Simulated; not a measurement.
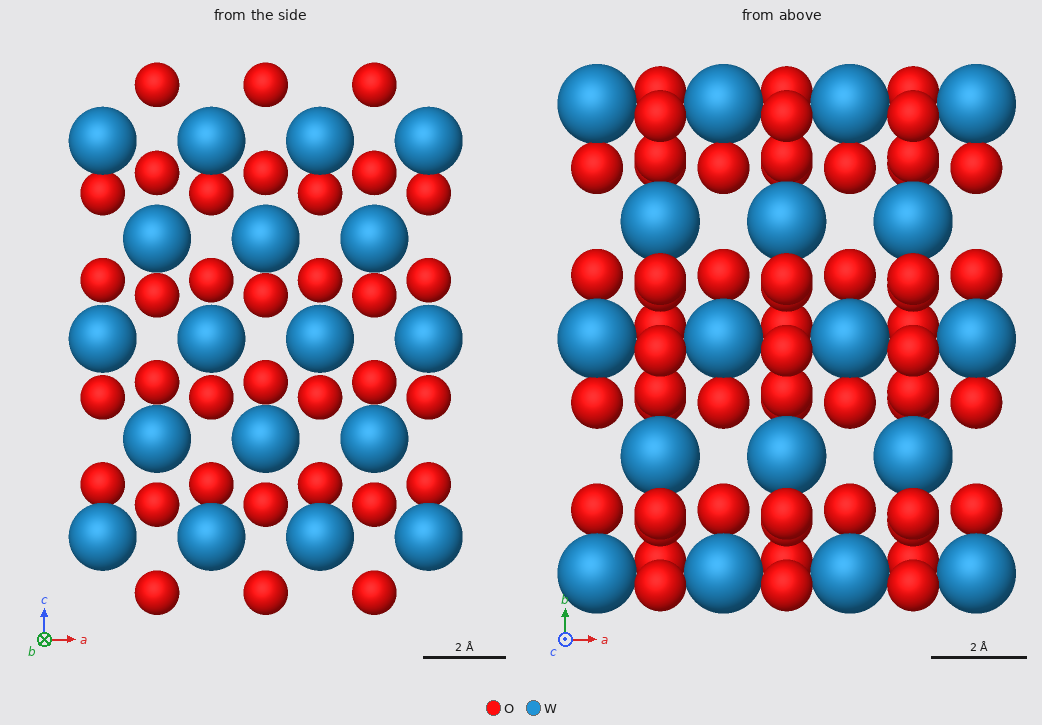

A spheres-only picture of a periodic slab, seen from the side and from above. The surface normal points up in side views; the vacuum is left out. 3×2 cells are drawn in the plane, with atoms at the edges repeated.

The cell holds 5 W, 10 O. The slab was cut from bulk WO2 (P4_2/mnm).

Name the terminations.

Answer. The top face ends in O, the bottom face in O. The two faces are alike.

What is the thickness of the slab?

Answer. About 12 Å from the lowest to the highest atom.

Name the surface by its Miller indices.

Answer. (1 0 0).

The calculation used DFT PBEsol, scalar-relativistic, plane waves, PAW, with a cutoff energy of 420 eV, the zone sampled with 13×7×1 points, Gaussian smearing of 0.1 eV, no spin polarisation.

How large is the work function at the top and at the bottom?

Answer. 5.89 eV on both faces.

It goes back to a structure based on an entry of the Crystallography Open Database, from which, or from its relaxed cell, a slab was cut. The atoms were relaxed in a fixed cell with DFT PBEsol, scalar-relativistic, plane waves, PAW.

The PBEsol relaxation behind this (15 atoms in its input) took 6.6 min of wall time on 2 threads of Intel Xeon Platinum 8488C (Sapphire Rapids), with a peak memory of 1 GiB. The host was shared with other jobs. The program was a development build.
